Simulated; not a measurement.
# Two runs on Ti2AlC

System: Ti2AlC (8 atoms in the cell).
Method of run 1: DFT PBE, scalar-relativistic, plane waves, PAW, no spin polarisation.

The structure derives from a Materials Project entry. Text and figures count atoms from 1; the logs count them from 0 in places.

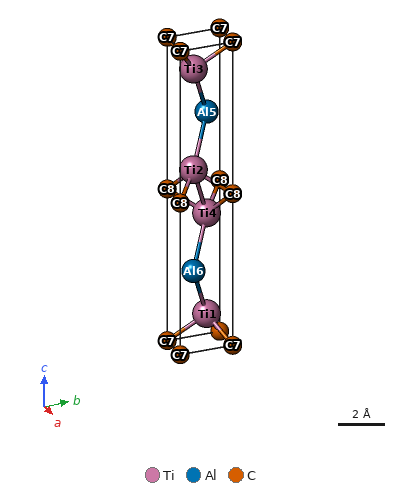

Figure 1. The input geometry (ball-and-stick view of the cell of the calculation, seen slightly off an axis; atoms are numbered from 1 in the order of the input). An atom can appear more than once, as a periodic image.

## Input file, run 1
```yaml
crystal:
  lattice:
    - [3.0574483753, 0.0, 0.0]
    - [-1.5287241876, 2.6478279638, 0.0]
    - [0.0, 0.0, 13.68598019]
  atoms:
    - { symbol: Ti, position: [0.33333333, 0.66666667, 0.08401311] }
    - { symbol: Ti, position: [0.66666667, 0.33333333, 0.58401311] }
    - { symbol: Ti, position: [0.66666667, 0.33333333, 0.91598689] }
    - { symbol: Ti, position: [0.33333333, 0.66666667, 0.41598689] }
    - { symbol: Al, position: [0.33333333, 0.66666667, 0.75] }
    - { symbol: Al, position: [0.66666667, 0.33333333, 0.25] }
    - { symbol: C, position: [0.0, 0.0, 0.0] }
    - { symbol: C, position: [0.0, 0.0, 0.5] }
basis:
  ecutwfc: 420
kpoints:
  mp_grid: { grid: [6, 6, 2] }
hamiltonian:
  xc: pbe
scf:
  occupations: { method: gaussian, width: 0.1 }
output:
  forces: true
  stress: true
  eigenvalues: true
```

Command:
```bash
dft run input.yaml --threads 2 --pin off --max-ram 5120MiB --backend cpu --events-out ev --progress --plain --runs-dir out
```

Hardware: 2 threads of Arm Neoverse N1, 16 GiB of memory available, shared host.

## Output, shortened to warnings, some set-up lines, iterations and results (run 1)
```
Basis set: ecut = 420 eV, 2157 PW (Γ), exchange–correlation on 48×48×192 points (8 copies of the dense FFT grid, shifted against one another)
Symmetry: 24 space group operations
k-points: 14 of 72
Initial density: superposition of atomic densities (neutral atoms: chi_scale 0, normalization atom), corrected by the library's trained network
[...]
SCF iter   1: F=—  HF=-11581.355291 eV  |F-HF|=—  |Δ(HF+E_count)|=         —  Δρ=4.61e-3  dr2=5.36e-2  ethr=1.77e-3  ⟨swp⟩=5.8  Hψ=2244  notcnv=0
SCF iter   2: F=—  HF=-11581.346739 eV  |F-HF|=—  |Δ(HF+E_count)|=   8.55e-3  Δρ=1.57e-3  dr2=1.03e-2  ethr=8.64e-5  ⟨swp⟩=2.0  Hψ=726  notcnv=0
SCF iter   3: F=—  HF=-11581.345190 eV  |F-HF|=—  |Δ(HF+E_count)|=   1.55e-3  Δρ=6.43e-4  dr2=1.24e-3  ethr=1.67e-5  ⟨swp⟩=1.8  Hψ=592  notcnv=0
SCF iter   4: F=—  HF=-11581.344980 eV  |F-HF|=—  |Δ(HF+E_count)|=   2.11e-4  Δρ=1.57e-4  dr2=3.16e-5  ethr=2.00e-6  ⟨swp⟩=2.1  Hψ=679  notcnv=0
SCF iter   5: F=—  HF=-11581.344929 eV  |F-HF|=—  |Δ(HF+E_count)|=   5.07e-5  Δρ=3.42e-5  dr2=1.36e-6  ethr=5.09e-8  ⟨swp⟩=2.0  Hψ=699  notcnv=0
SCF iter   6: F=—  HF=-11581.344929 eV  |F-HF|=—  |Δ(HF+E_count)|=   8.34e-8  Δρ=1.11e-5  dr2=1.42e-7  ethr=1.61e-10  ⟨swp⟩=7.9  Hψ=2061  notcnv=0
SCF iter   7: F=-11581.344929 eV  HF=-11581.344929 eV  |F-HF|=5.95e-9  |Δ(HF+E_count)|=   2.20e-8  Δρ=2.36e-6  dr2=7.68e-9  ethr=1.61e-10  ⟨swp⟩=4.1  Hψ=1624  notcnv=0
SCF 1 converged in 7 iterations: F = -11581.344929 eV  dr2 = 7.68e-9
SCF converged after 7 iterations
Free energy (F): -11581.344929 eV
Harris-Foulkes:  -11581.344929 eV  (|F-HF|=5.95e-9)
Internal energy: -11581.329819 eV  (E = F + TS)
E sigma→0 (E₀):  -11581.337374 eV
Entropy (-TS):   -0.015110 eV (-1.889 meV/atom)
Fermi energy:    11.633918 eV
--- Per-component energies (eV) ---
  E_band       = -633.472386
  E_kinetic    = 1316.747212
  E_local      = -5510.742772  (includes V_loc(G=0)·N_el)
  E_nonlocal   = 100.429607
  E_hartree    = 2415.451199
  E_xc         = -569.981514
  E_vxc        = -670.997892  (∫ρ·V_xc dr)
  E_paw        = -5320.752200  (= ΣΔE_a)
  E_vpaw       = -699.806014  (= ΣTr[D̂ρ^β])
  E_aug_tail   = 0.000555  (compensation charges beyond the density's cutoff)
  E_ewald      = -4012.481905
  E_smearing   = -0.015110  (= −TS)
  E_closure    = 0.000000  (closes the sum)
  Σ components = -11581.344929   (vs F -11581.344929, Δ=0.00e0)
--- Forces (eV/Å), atoms counted from 1 ---
  atom   1  Ti    -0.00000000     0.00000000    -0.08551847
  atom   2  Ti     0.00000000    -0.00000000    -0.08551847
  atom   3  Ti     0.00000000    -0.00000000     0.08551847
  atom   4  Ti    -0.00000000     0.00000000     0.08551847
  atom   5  Al    -0.00000000     0.00000000     0.00000000
  atom   6  Al     0.00000000    -0.00000000     0.00000000
  atom   7  C      0.00000000     0.00000000     0.00000000
  atom   8  C      0.00000000     0.00000000     0.00000000
  max |Σ_I F_I| component: 6.25e-17 eV/Å
--- Stress (GPa, compression-positive) ---
        1.014799      -0.000000       0.000000
        0.000000       1.014799       0.000000
        0.000000       0.000000       1.190546
  P = ⅓ Tr σ = 1.0734 GPa (10.734 kbar)
```

Run 2 used a changed input.

## The two runs side by side

| quantity | run 1 | run 2 |
| --- | --- | --- |
| outcome | converged | converged |
| free energy per atom (eV) | −1447.6681 | −1447.6597 |
| energy per atom, smearing taken to zero (eV) | −1447.6672 | −1447.6589 |
| gap on the mesh (eV) | 0.00 | 0.00 |
| pressure (GPa) | 1.07 | 1.09 |
| largest force (eV/Å) | 0.086 | 0.136 |
| SCF iterations | 7 | 6 |
| irreducible k-points | 14 | 57 |
| plane waves at Γ | 2157 | 2157 |
| wall time (shared host) | 3.9 s | 15 s |

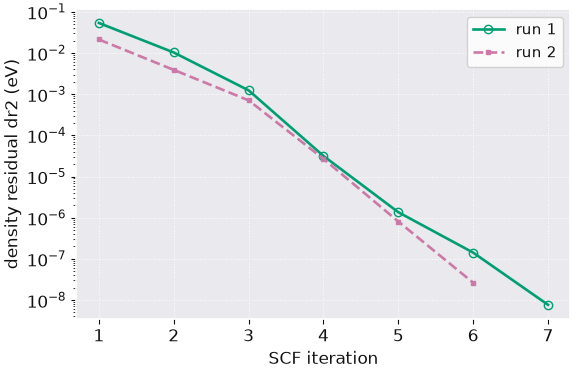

Figure 2. Convergence of the two runs: density residual dr2 against the SCF iteration. Run 1 takes 7 iterations in all, and run 2 takes 6.

Which change of the input explains these differences?

The change (lines with − go, lines with + come):
```diff
-  mp_grid: { grid: [6, 6, 2] }
+  mp_grid: { grid: [12, 12, 4] }
+  populations: true
```

The free energy of run 2 is 8.4 meV per atom higher, which measures how much it depends on this numerical setting. The largest force goes from 0.086 to 0.136 eV/Å. The SCF takes 6 iterations against 7. The irreducible k-points go from 14 to 57. On the same kind of shared host run 2 took about 3.9 times as long.

## Output, shortened to warnings, some set-up lines, iterations and results (run 2)
```
Basis set: ecut = 420 eV, 2157 PW (Γ), exchange–correlation on 48×48×192 points (8 copies of the dense FFT grid, shifted against one another)
Symmetry: 24 space group operations
k-points: 57 of 576
Initial density: superposition of atomic densities (neutral atoms: chi_scale 0, normalization atom), corrected by the library's trained network
[...]
SCF iter   1: F=—  HF=-11581.283018 eV  |F-HF|=—  |Δ(HF+E_count)|=         —  Δρ=4.14e-3  dr2=2.13e-2  ethr=1.77e-3  ⟨swp⟩=5.7  Hψ=9140  notcnv=0
SCF iter   2: F=—  HF=-11581.278664 eV  |F-HF|=—  |Δ(HF+E_count)|=   4.35e-3  Δρ=1.65e-3  dr2=3.89e-3  ethr=3.44e-5  ⟨swp⟩=2.1  Hψ=3099  notcnv=0
SCF iter   3: F=—  HF=-11581.278048 eV  |F-HF|=—  |Δ(HF+E_count)|=   6.16e-4  Δρ=5.80e-4  dr2=7.08e-4  ethr=6.28e-6  ⟨swp⟩=2.0  Hψ=2348  notcnv=0
SCF iter   4: F=—  HF=-11581.277942 eV  |F-HF|=—  |Δ(HF+E_count)|=   1.06e-4  Δρ=1.21e-4  dr2=2.69e-5  ethr=1.14e-6  ⟨swp⟩=2.0  Hψ=2669  notcnv=0
SCF iter   5: F=—  HF=-11581.277886 eV  |F-HF|=—  |Δ(HF+E_count)|=   5.60e-5  Δρ=2.63e-5  dr2=8.08e-7  ethr=4.35e-8  ⟨swp⟩=2.0  Hψ=2835  notcnv=0
SCF iter   6: F=-11581.277886 eV  HF=-11581.277886 eV  |F-HF|=3.40e-9  |Δ(HF+E_count)|=   5.45e-8  Δρ=5.94e-6  dr2=2.64e-8  ethr=1.61e-10  ⟨swp⟩=9.0  Hψ=9085  notcnv=0
SCF 1 converged in 6 iterations: F = -11581.277886 eV  dr2 = 2.64e-8
SCF converged after 6 iterations
Free energy (F): -11581.277886 eV
Harris-Foulkes:  -11581.277886 eV  (|F-HF|=3.40e-9)
Internal energy: -11581.264050 eV  (E = F + TS)
E sigma→0 (E₀):  -11581.270968 eV
Entropy (-TS):   -0.013836 eV (-1.730 meV/atom)
Fermi energy:    11.533750 eV
--- Per-component energies (eV) ---
  E_band       = -631.663135
  E_kinetic    = 1316.938918
  E_local      = -5512.723716  (includes V_loc(G=0)·N_el)
  E_nonlocal   = 100.584862
  E_hartree    = 2417.251842
  E_xc         = -569.989706
  E_vxc        = -671.009382  (∫ρ·V_xc dr)
  E_paw        = -5320.844901  (= ΣΔE_a)
  E_vpaw       = -699.958520  (= ΣTr[D̂ρ^β])
  E_aug_tail   = 0.000555  (compensation charges beyond the density's cutoff)
  E_ewald      = -4012.481905
  E_smearing   = -0.013836  (= −TS)
  E_closure    = 0.000000  (closes the sum)
  Σ components = -11581.277886   (vs F -11581.277886, Δ=0.00e0)
--- Forces (eV/Å), atoms counted from 1 ---
  atom   1  Ti    -0.00000000     0.00000000    -0.13594560
  atom   2  Ti     0.00000000    -0.00000000    -0.13594560
  atom   3  Ti     0.00000000    -0.00000000     0.13594560
  atom   4  Ti    -0.00000000     0.00000000     0.13594560
  atom   5  Al     0.00000000     0.00000000     0.00000000
  atom   6  Al     0.00000000    -0.00000000     0.00000000
  atom   7  C      0.00000000    -0.00000000     0.00000000
  atom   8  C     -0.00000000    -0.00000000    -0.00000000
  max |Σ_I F_I| component: 5.55e-17 eV/Å
--- Stress (GPa, compression-positive) ---
        1.121929       0.000000       0.000000
        0.000000       1.121929       0.000000
        0.000000       0.000000       1.024795
  P = ⅓ Tr σ = 1.0896 GPa (10.896 kbar)
--- Löwdin populations: 8 sites ---
  site symbol       q [e]
     0     Ti     11.2797
     1     Ti     11.2797
     2     Ti     11.2797
     3     Ti     11.2797
     4     Al      3.4670
     5     Al      3.4670
     6      C      4.8009
     7      C      4.8009
  spilling = 0.005570 (of n_electrons = 62.000000)
```
